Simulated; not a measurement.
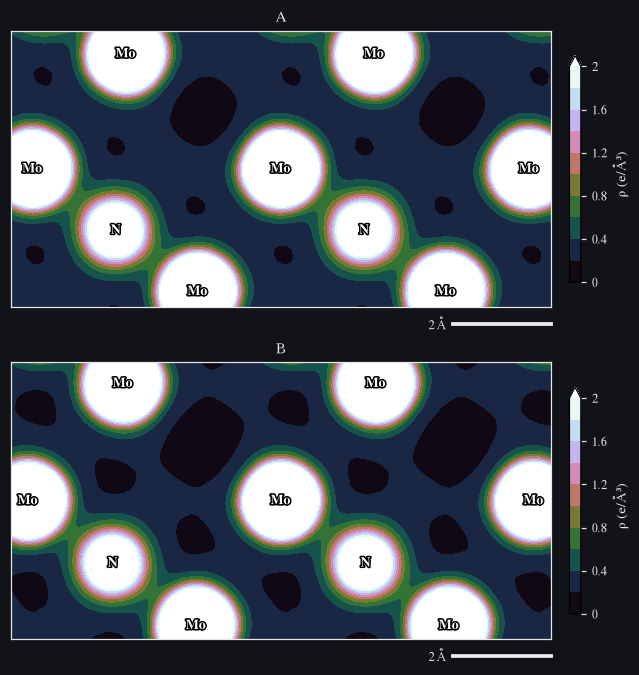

Mo2N. The valence charge density (pseudo) of two cells that differ in size, on the (11̄0) plane of each (indices in the axes of the calculation cell), at one length scale and on one colour scale; one has 12.5 and the other 13.2 Å³ an atom.

Space group I4₁/amd; computed without spin polarisation.

These are results of DFT PBE, scalar-relativistic, plane waves, PAW, not measurements.

The larger cell:

```
CELL_PARAMETERS angstrom
-2.18085 2.18085 4.15400
2.18085 -2.18085 4.15400
2.18085 2.18085 -4.15400
ATOMIC_POSITIONS crystal
Mo 0.25800 0.25800 0.00000
Mo 0.00800 0.50800 0.50000
Mo 0.49200 0.99200 0.50000
Mo 0.74200 0.74200 0.00000
N 0.00000 0.00000 0.00000
N 0.75000 0.25000 0.50000
```

The smaller cell: a = 5.080 Å, b = 5.080 Å, c = 5.080 Å, α = 130.14°, β = 130.14°, γ = 73.18°.

Question: Which is the denser cell? Describe the effect of the change.

Answer: Panel A is the smaller cell, by 5 % in volume. From the larger cell to the smaller, the shortest Mo–N contact goes from 2.14 to 2.10 Å, and the density at its midpoint from 0.64 to 0.69 e/Å³; the pressure goes from −21 to −8 GPa.

Run times: of two timed runs behind this (PBE single point; inputs of 6 atoms), the shorter needed 29 s of wall time and the longer 31 s, on one thread of Arm Neoverse V2. Launch command: `dft run input.yaml --threads 1 --pin off --max-ram 2560MiB --backend cpu --events-out ev --progress --plain --runs-dir out`. The hosts were shared, so the times are rough. The program was a development build.
